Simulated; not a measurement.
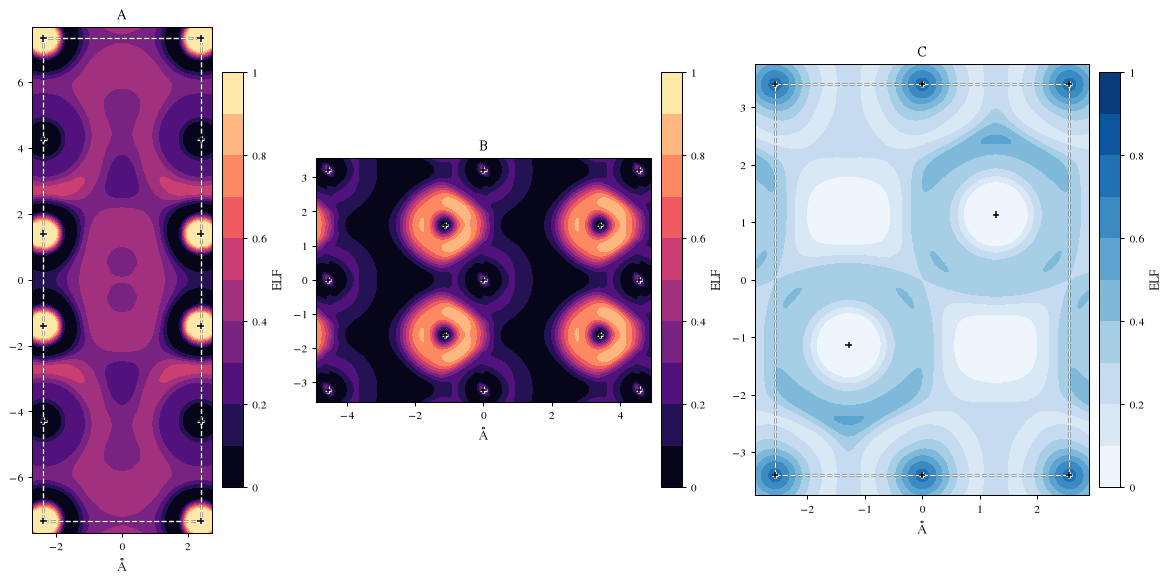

The ELF of 3 systems, each on a plane through atoms (crosses mark nuclei in the plane).

The calculation used DFT PBE, scalar-relativistic, plane waves, PAW.

System 1: NiSb, the (110) plane of the conventional cell. Space group P6₃/mmc; computed pressure about 4 GPa in this cell; computed without spin polarisation.

```
CELL_PARAMETERS angstrom
3.92800 0.00000 0.00000
-1.96400 3.40175 0.00000
0.00000 0.00000 5.12000
ATOMIC_POSITIONS crystal
Ni 0.00000 0.00000 0.00000
Ni 0.00000 0.00000 0.50000
Sb 0.33333 0.66667 0.25000
Sb 0.66667 0.33333 0.75000
```

System 2: GaN, the (011) plane of the conventional cell. Space group F-43m; a cell that goes back to a database of computed crystals (as listed there, or changed since), not necessarily the ambient phase.

```xyz
8
Lattice="4.5485 0.0000 0.0000 0.0000 0.0000 -4.5485 0.0000 4.5485 0.0000" Properties=species:S:1:pos:R:3 pbc="T T T"
Ga    2.2742    0.0000   -2.2742
Ga    0.0000    2.2742   -2.2742
Ga    0.0000    0.0000    0.0000
Ga    2.2742    2.2742    0.0000
N     3.4114    1.1371   -3.4114
N     1.1371    3.4114   -3.4114
N     1.1371    1.1371   -1.1371
N     3.4114    3.4114   -1.1371
```

System 3: Li3In2, the (100) plane of the conventional cell. Space group R-3m; computed without spin polarisation.

```cif
data_structure
_symmetry_space_group_name_H-M 'P 1'
_symmetry_Int_Tables_number 1
_cell_length_a 4.7687
_cell_length_b 4.7687
_cell_length_c 14.6620
_cell_angle_alpha 90.000
_cell_angle_beta 90.000
_cell_angle_gamma 120.000
_cell_volume 288.75
loop_
_atom_site_label
_atom_site_type_symbol
_atom_site_fract_x
_atom_site_fract_y
_atom_site_fract_z
_atom_site_occupancy
Li1 Li 0.00000 0.00000 0.00000 1
Li2 Li 0.66667 0.33333 0.33333 1
Li3 Li 0.33333 0.66667 0.66667 1
Li4 Li 0.33333 0.66667 0.07105 1
Li5 Li 0.00000 0.00000 0.40438 1
Li6 Li 0.66667 0.33333 0.73772 1
Li7 Li 0.33333 0.66667 0.26228 1
Li8 Li 0.00000 0.00000 0.59562 1
Li9 Li 0.66667 0.33333 0.92895 1
In1 In 0.66667 0.33333 0.12489 1
In2 In 0.33333 0.66667 0.45822 1
In3 In 0.00000 0.00000 0.79156 1
In4 In 0.00000 0.00000 0.20844 1
In5 In 0.66667 0.33333 0.54178 1
In6 In 0.33333 0.66667 0.87511 1
```

> Match each panel to its system.

Panel A is system 3, Li3In2: the plane holds Li and In. Li–Li (2.80 Å): the ELF is about 0.15 at the midpoint; no localised pair shows between them. Panel B is system 2, GaN: the plane holds Ga and N. Ga–N (1.97 Å): the ELF peaks at about 0.85 in the valence shell of N, 0.7 Å from its nucleus, and is about 0.45 at the midpoint. Panel C is system 1, NiSb: the plane holds Ni and Sb. Ni–Ni (2.56 Å): the ELF is about 0.25 at the midpoint (no localised pair shows between them).

Wall time of the runs: PBE single point (4 atoms), 8.9 s; PBE cell relaxation (2 runs, 2 to 5 atoms), 12 s to 2.1 min each. They ran on one thread of various Arm Neoverse and Intel Xeon processors. Launch command: `dft run input.yaml --threads 1 --pin off --max-ram 2560MiB --backend cpu --events-out ev --progress --plain --runs-dir out`. This isn't a like-for-like benchmark. The hosts were shared, so the times are rough. The program was a development build.
